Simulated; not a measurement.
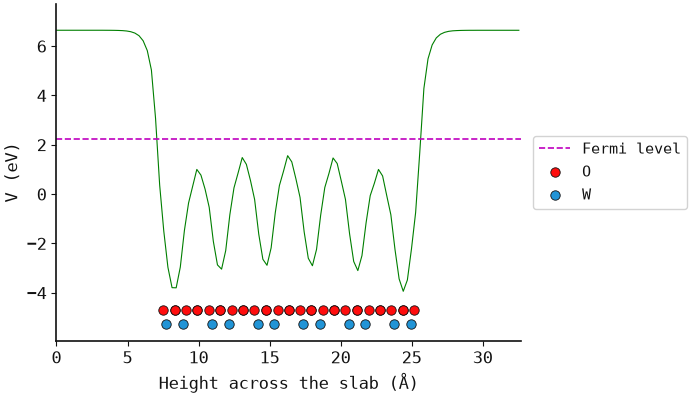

Plane-averaged electrostatic potential energy of an electron across the slab; circles at the bottom mark the heights of the atoms.

Calculation on a (101) slab cut from WO₃ (P4/nmm), of composition W₆O₁₇ (not the bulk's), ended by WO planes, 46 atoms in the cell, repeats removed: −2.

Method: DFT PBE, scalar-relativistic, plane waves, PAW, no spin polarisation, 5×4×1 k mesh, 420 eV cutoff.

Read off the work function of each face.

Answer. The work function is 4.41 eV, the same on both faces. The two vacuum levels agree, so the slab has no net dipole along its normal.

How thick are slab and vacuum?

Answer. The outermost atoms are 17.7 Å apart, which leaves 15.0 Å of vacuum in a cell 32.7 Å high.

The atoms aren't at rest in this cell (largest force 7.4 eV/Å), so the relaxed material can differ. Spin-orbit coupling is left out, which matters for W.

Timing: the PBE single point behind this (46 atoms in its input) took 74 s on 4 threads of Intel Xeon 6975P-C (Granite Rapids), with a peak memory of 5.3 GiB. The host was shared, so the time is rough. The program was a development build.
